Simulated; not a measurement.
# MgO (P-6m2): further runs

The runs below take MgO through single point, with PBE.

All numbers are computed with an electronic-structure code; they aren't measurements. Logs are shortened: lines on timing, memory, paths and dates and some standing lists are left out, and cuts for length are marked.

### Step 1. Starting point

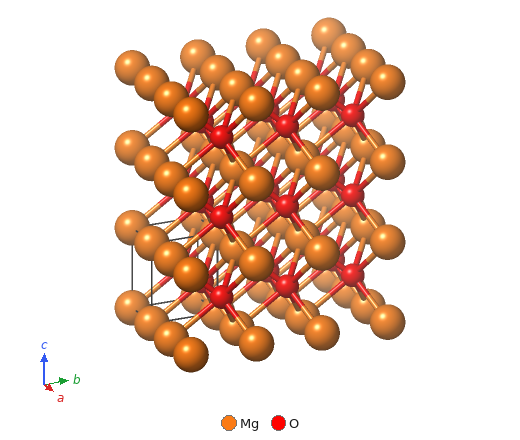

The structure, seen slightly off an axis (magnesium orange, oxygen red).

Measurements of this composition are mostly on another form, of space group No. 225.

### Step 2. Single point, PBE, 9.42 Å³/atom (volume scaled by 0.94)

Input file input.yaml:

```yaml
crystal:
  lattice:
    - [2.8780444641, 0.0, 0.0]
    - [-1.439022232, 2.4924596191, 0.0]
    - [0.0, 0.0, 2.6249773038]
  atoms:
    - { symbol: Mg, position: [0.0, 0.0, 0.0] }
    - { symbol: O, position: [0.3333333333, 0.6666666667, 0.5] }
kpoints:
  mp_grid: { grid: [10, 10, 10] }
scf:
  occupations: { method: fermi_dirac, width: 0.05 }
hamiltonian:
  xc: pbe
  pseudopotentials: { kind: all_electron, lapw: { basis_error: 0.0005 } }
output:
  forces: true
  stress: true
  eigenvalues: true
```

Potentials or basis: all-electron LAPW, scalar-relativistic.

The run is started by

```bash
> dft run input.yaml --threads 1 --pin off --max-ram 3072MiB --backend cpu --events-out ev --progress --plain --runs-dir out
```

Log:

```text
Warning: RAYON_NUM_THREADS=1 ignored (pool sized by the plan → 1); use --threads N
LAPW: plane waves up to 9.392 Å⁻¹, error target 5.0e-4 eV per atom; small_component_spin mean_spin; O in spheres of 1.040 Å, 8 of its electrons in bands, Dirac shells []; Mg in spheres of 1.078 Å, 10 of its electrons in bands, Dirac shells [] (how accurate: hamiltonian.pseudopotentials.lapw.basis_error, Limitations)
Engine: dft, x86_64-unknown-linux-gnu
Pseudopotentials: kind: all_electron
Pseudopotential: Mg, LAPW, valence charge 10, lapw/all_electron/scalar/gaussian/Mg, Koelling and Harmon's equation, gaussian nucleus
Pseudopotential: O, LAPW, valence charge 8, lapw/all_electron/scalar/gaussian/O, Koelling and Harmon's equation, gaussian nucleus
Functional definition: PBE
  parameter kappa = 0.804
  parameter beta = 0.06672455060314922
  exchange = pbe_x(kappa = kappa, mu = beta*pi^2/3)
  correlation = pbe_c(beta = beta)
Crystal: 2 atoms, lattice volume = 18.830 Å³
Basis set: ecut = 336.05178591723785 eV, 253 PW (Γ), exchange–correlation at level 2
Bands: 13, of which v1, the nominal top of the filled ones, is band 9 counted from 1 (8 counted from 0)
Symmetry: 12 space group operations
Space group: P-6m2 (ITA 187), of the structure as read, at distance tolerance 2.7e-5 Å
k-points: 84 of 1000 (time reversal used)
Non-local potential: Mg, projectors of the file, none
Non-local potential: O, projectors of the file, none
Initial density: superposition of atomic densities (chi_scale 0.1, normalization cell, long waves kept (reshape's long-wave potential 0.00 eV rms))
Initial wavefunctions: plane waves of lowest kinetic energy (no species holds an atomic orbital)
Functional: x = pbe(κ = 0.804, μ = 0.2195149727645171), c = pbe(β = 0.06672455060314922)
iter 1 solved again at ethr=1.45e-2 eV; its pass at ethr=1.00e-1 eV (dr2=2.61e0 eV) is discarded
SCF iter   1: F=—  HF=-7503.713269 eV  |F-HF|=—  |Δ(HF+E_count)|=         —  Δρ=1.09e-1  dr2=2.61e0  ethr=1.45e-2  ⟨swp⟩=2.0  Hψ=7249  notcnv=0
preconditioner: auto → none  [insulator: Δε(μ)=5.888 eV  Ē_g=20.278 eV  σ=0.050 eV  W_gap=1.00  n_scr=8 (ndim 8)  ℏωp=24.2 eV  f_vac=0.000  D(μ)=0.00/eV (n_scr^D=0)  ε∞_Penn≈2.4]
iter 2 solved again at ethr=2.79e-4 eV; its pass at ethr=1.45e-2 eV (dr2=5.03e-2 eV) is discarded
SCF iter   2: F=—  HF=-7502.293695 eV  |F-HF|=—  |Δ(HF+E_count)|=    1.42e0  Δρ=2.23e-2  dr2=5.02e-2  ethr=2.79e-4  ⟨swp⟩=2.4  Hψ=5861  notcnv=0
SCF iter   3: F=—  HF=-7501.961536 eV  |F-HF|=—  |Δ(HF+E_count)|=   3.32e-1  Δρ=1.64e-2  dr2=6.38e-2  ethr=2.79e-4  ⟨swp⟩=3.0  Hψ=3644  notcnv=0
SCF iter   4: F=—  HF=-7501.953514 eV  |F-HF|=—  |Δ(HF+E_count)|=         —  Δρ=7.57e-4  dr2=7.16e-5  ethr=2.79e-4  ⟨swp⟩=2.0  Hψ=3275  notcnv=0
the basis was enlarged: its passes take 571.9 KiB over the memory plan, 1 of 1 planned eigensolver slots
SCF iter   5: F=—  HF=-7501.953488 eV  |F-HF|=—  |Δ(HF+E_count)|=   2.56e-5  Δρ=1.68e-4  dr2=2.97e-6  ethr=3.98e-7  ⟨swp⟩=3.0  Hψ=3166  notcnv=0
SCF iter   6: F=—  HF=-7501.953493 eV  |F-HF|=—  |Δ(HF+E_count)|=   5.14e-6  Δρ=4.71e-5  dr2=3.99e-7  ethr=1.65e-8  ⟨swp⟩=3.0  Hψ=3155  notcnv=0
SCF iter   7: F=-7501.953493 eV  HF=-7501.953493 eV  |F-HF|=4.84e-9  |Δ(HF+E_count)|=   2.46e-9  Δρ=6.17e-6  dr2=5.32e-9  ethr=2.22e-9  ⟨swp⟩=2.9  Hψ=3029  notcnv=0
SCF 1 converged in 7 iterations: F = -7501.953493 eV  dr2 = 5.32e-9
SCF converged after 7 iterations
Free energy (F): -7501.953493 eV
Harris-Foulkes:  -7501.953493 eV  (|F-HF|=4.84e-9)
Internal energy: -7501.953493 eV  (E = F + TS)
E sigma→0 (E₀):  -7501.953493 eV
Fermi energy:    10.237573 eV
--- Per-component energies (eV) ---
  E_band       = -1288.586819
  E_kinetic    = 7509.027038
  E_xc         = -684.112086
  E_electrostatic = -14326.868445  (all electrons and nuclei)
  E_smearing   = -0.000000  (= −TS)
  E_closure    = 0.000000  (closes the sum)
  E_atoms      = -7490.792933  (free atoms, spherical and without spin; not in F)
  Σ components = -7501.953493   (vs F -7501.953493, Δ=0.00e0)
  Basis errors (estimates in eV, not in F): energy 1.8e-4 per atom: plane waves 1.6e-4 (9.1e-5 summed), levels above the bands 7.9e-124, relativity 8.7e-9, radial functions 2.1e-5, core shells 3.3e-12; eigenvalues (radial functions only) 7.7e-6; not estimated: angular momenta, meshes, grids; target (lapw.basis_error) 5.0e-4; muffin-tin radii O 1.040 Å, Mg 1.078 Å
--- Forces (eV/Å), atoms counted from 1 ---
  atom   1  Mg    -0.00000000    -0.00000000     0.00000000
  atom   2  O      0.00000000     0.00000000     0.00000000
  max |Σ_I F_I| component: 3.24e-17 eV/Å
--- Stress (GPa, compression-positive) ---
        8.893627       0.000000       0.000000
        0.000000       8.893627       0.000000
        0.000000       0.000000      11.359710
  P = ⅓ Tr σ = 9.7157 GPa (97.157 kbar)
--- Band table (eV; the first three rows and the last of 84) ---
  k-point 0: bands = ["-495.1122", "-64.7830", "-31.5150", "-31.5150", "-31.4532", "-9.3391", "7.7668", "7.7668", "8.0032", "11.9038", "20.5024", "24.5168", "24.5168"]
  k-point 1: bands = ["-495.1122", "-64.7816", "-31.5137", "-31.5137", "-31.4672", "-9.2381", "7.2293", "7.8152", "7.8152", "12.4873", "20.6501", "24.6401", "24.6401"]
  k-point 2: bands = ["-495.1122", "-64.7780", "-31.5103", "-31.5103", "-31.5040", "-8.9595", "5.7138", "7.9448", "7.9448", "13.5983", "20.7196", "25.0004", "25.0004"]
  k-point 83: bands = ["-495.1122", "-64.7591", "-31.5742", "-31.5635", "-31.5474", "-7.2446", "4.6606", "5.4998", "6.1154", "14.9251", "19.7811", "22.4512", "23.5366"]
```

It took 4 s on 1 thread of AMD EPYC 9R45 (Zen 5), shared host; peak memory 0.34 GiB.

What came out:

```
Free energy            : -7501.9535 eV
Pressure               : 9.7 GPa
Band gap on the k mesh : 3.50 eV, indirect (least direct gap 3.90 eV)
```

### Step 3. Single point, PBE, 9.62 Å³/atom (volume scaled by 0.96)

Changes to input.yaml since step 2:

```diff
@@ -2,5 +2,5 @@
   lattice:
-    - [2.8780444641, 0.0, 0.0]
-    - [-1.439022232, 2.4924596191, 0.0]
-    - [0.0, 0.0, 2.6249773038]
+    - [2.8983130506, 0.0, 0.0]
+    - [-1.4491565253, 2.51001273, 0.0]
+    - [0.0, 0.0, 2.6434636685]
   atoms:
```

Potentials or basis: all-electron LAPW, scalar-relativistic.

The run is started by

```bash
> dft run input.yaml --threads 1 --pin off --max-ram 3072MiB --backend cpu --events-out ev --progress --plain --runs-dir out
```

Run time: 4.1 s. Hardware: 1 thread of AMD EPYC 9R45 (Zen 5), shared host; peak memory 0.32 GiB.

It converged, with:

- Free energy: -7501.9733 eV
- Pressure: 6.2 GPa
- Band gap on the k mesh: 3.33 eV, indirect (least direct gap 3.73 eV)

### Step 4. Single point, PBE, 9.82 Å³/atom (volume scaled by 0.98)

Changes to input.yaml since step 3:

```diff
@@ -2,5 +2,5 @@
   lattice:
-    - [2.8983130506, 0.0, 0.0]
-    - [-1.4491565253, 2.51001273, 0.0]
-    - [0.0, 0.0, 2.6434636685]
+    - [2.9183020482, 0.0, 0.0]
+    - [-1.4591510241, 2.5273237096, 0.0]
+    - [0.0, 0.0, 2.6616950286]
   atoms:
```

The run is started by

```bash
> dft run input.yaml --threads 1 --pin off --max-ram 3072MiB --backend cpu --events-out ev --progress --plain --runs-dir out
```

Wall time 4.1 s (1 thread of AMD EPYC 9R45 (Zen 5), shared host); peak memory 0.32 GiB.

The run converged. Its results:

```
Free energy            : -7501.9846 eV
Pressure               : 2.9 GPa
Band gap on the k mesh : 3.17 eV, indirect (least direct gap 3.57 eV)
```

### Step 5. Single point, PBE, 10.02 Å³/atom

Changes to input.yaml since step 4:

```diff
@@ -2,5 +2,5 @@
   lattice:
-    - [2.9183020482, 0.0, 0.0]
-    - [-1.4591510241, 2.5273237096, 0.0]
-    - [0.0, 0.0, 2.6616950286]
+    - [2.9380209034, 0.0, 0.0]
+    - [-1.4690104517, 2.5444007392, 0.0]
+    - [0.0, 0.0, 2.67968]
   atoms:
```

The run is started by

```bash
> dft run input.yaml --threads 1 --pin off --max-ram 3072MiB --backend cpu --events-out ev --progress --plain --runs-dir out
```

Run time: 4 s. Hardware: 1 thread of AMD EPYC 9R45 (Zen 5), shared host; peak memory 0.32 GiB.

Results (log left out):

```yaml
Free_energy: -7501.9882 eV
Pressure: 0.0 GPa
Band_gap_on_the_k_mesh: 3.02 eV, indirect (least direct gap 3.41 eV)
```

### Step 6. Single point, PBE, 10.22 Å³/atom (volume scaled by 1.02)

Changes to input.yaml since step 5:

```diff
@@ -2,5 +2,5 @@
   lattice:
-    - [2.9380209034, 0.0, 0.0]
-    - [-1.4690104517, 2.5444007392, 0.0]
-    - [0.0, 0.0, 2.67968]
+    - [2.9574785625, 0.0, 0.0]
+    - [-1.4787392813, 2.5612515663, 0.0]
+    - [0.0, 0.0, 2.6974267424]
   atoms:
```

Potentials or basis: all-electron LAPW, scalar-relativistic.

The run is started by

```bash
> dft run input.yaml --threads 1 --pin off --max-ram 3072MiB --backend cpu --events-out ev --progress --plain --runs-dir out
```

Run time: 4.1 s. Hardware: 1 thread of AMD EPYC 9R45 (Zen 5), shared host; peak memory 0.32 GiB.

It converged, with:

- Free energy: -7501.9850 eV
- Pressure: -2.6 GPa
- Band gap on the k mesh: 2.87 eV, indirect (least direct gap 3.26 eV)

### Step 7. Single point, PBE, 10.42 Å³/atom (volume scaled by 1.04)

Changes to input.yaml since step 6:

```diff
@@ -2,5 +2,5 @@
   lattice:
-    - [2.9574785625, 0.0, 0.0]
-    - [-1.4787392813, 2.5612515663, 0.0]
-    - [0.0, 0.0, 2.6974267424]
+    - [2.9766835069, 0.0, 0.0]
+    - [-1.4883417534, 2.577883536, 0.0]
+    - [0.0, 0.0, 2.7149429912]
   atoms:
```

The run is started by

```bash
> dft run input.yaml --threads 1 --pin off --max-ram 3072MiB --backend cpu --events-out ev --progress --plain --runs-dir out
```

Wall time 4.1 s (1 thread of AMD EPYC 9R45 (Zen 5), shared host); peak memory 0.32 GiB.

Results (log left out):

- Free energy: -7501.9755 eV
- Pressure: -5.0 GPa
- Band gap on the k mesh: 2.73 eV, indirect (least direct gap 3.12 eV)

### Step 8. Single point, PBE, 10.62 Å³/atom (volume scaled by 1.06)

Changes to input.yaml since step 7:

```diff
@@ -2,5 +2,5 @@
   lattice:
-    - [2.9766835069, 0.0, 0.0]
-    - [-1.4883417534, 2.577883536, 0.0]
-    - [0.0, 0.0, 2.7149429912]
+    - [2.9956437857, 0.0, 0.0]
+    - [-1.4978218928, 2.5943036191, 0.0]
+    - [0.0, 0.0, 2.732236088]
   atoms:
```

The run is started by

```bash
> dft run input.yaml --threads 1 --pin off --max-ram 3072MiB --backend cpu --events-out ev --progress --plain --runs-dir out
```

It took 4 s on 1 thread of AMD EPYC 9R45 (Zen 5), shared host; peak memory 0.32 GiB.

Results (log left out):

```yaml
Free_energy: -7501.9604 eV
Pressure: -7.1 GPa
Band_gap_on_the_k_mesh: 2.60 eV, indirect (least direct gap 2.98 eV)
```
